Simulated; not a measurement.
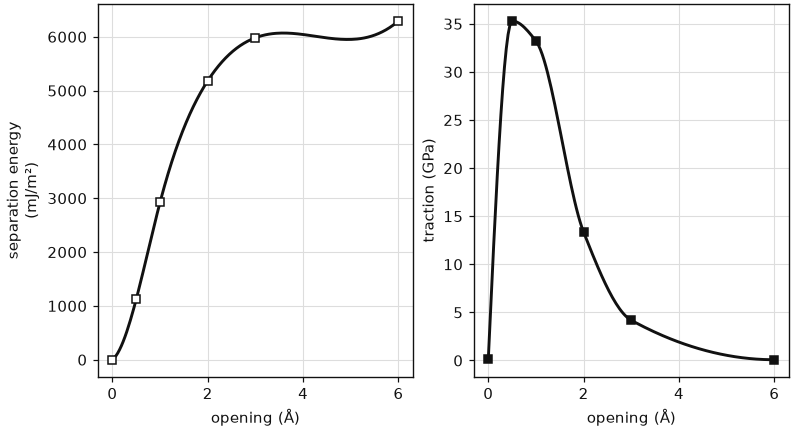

The plot gives the computed separation energy and traction against opening for AlRu, space group Pm-3m (No. 221).

The given structure:
```xyz
6
Lattice="0.0000 -2.9764 0.0000 0.0000 0.0000 -2.9764 8.9292 0.0000 0.0000" Properties=species:S:1:pos:R:3 pbc="T T T"
Al    2.2322    0.0000    0.0000
Al    5.2086    0.0000    0.0000
Al    8.1850    0.0000    0.0000
Ru    0.7440   -1.4882   -1.4882
Ru    3.7204   -1.4882   -1.4882
Ru    6.6968   -1.4882   -1.4882
```

How it was computed, with an electronic-structure code: rigid opening of a crystal across a plane by lengthening cell vector c along the normal, one cut a cell, unrelaxed, by plane-wave density functional theory with PAW datasets, free energies less that of the undisturbed cell; scalar-relativistic. Level: PBEsol, no spin polarisation.

```csv
setting,value
wave cutoff,420 eV
k mesh,20×20×7
occupations,Gaussian
smearing width,0.15 eV
k shift,"(0, 0, 0) (mesh steps)"
start,relaxed
height of the cut,0 (fraction of cell vector c)
```

> How does the separation energy vary with opening?

It rises from 0.0 mJ/m² at opening 0.0 Å to 6294.4 mJ/m² at 6.0 Å.

> What does the traction do across the range?

It goes from 0.11 GPa at opening 0.0 Å to 0.08 GPa at 6.0 Å, not monotonically, with a high of 35.30 GPa at 0.5 Å.

Time and hardware: 6 of the runs behind this (PBEsol single point; inputs of 6 atoms) took 14 to 55 s of wall time each (median 29 s), on 2 threads of Intel Xeon Platinum 8259CL (Skylake/Cascade Lake). Launch command: `dft run input.yaml --threads 2 --pin off --max-ram 5120MiB --backend cpu --events-out ev --progress --plain --runs-dir out`. The hosts were shared, and the program was a development build.
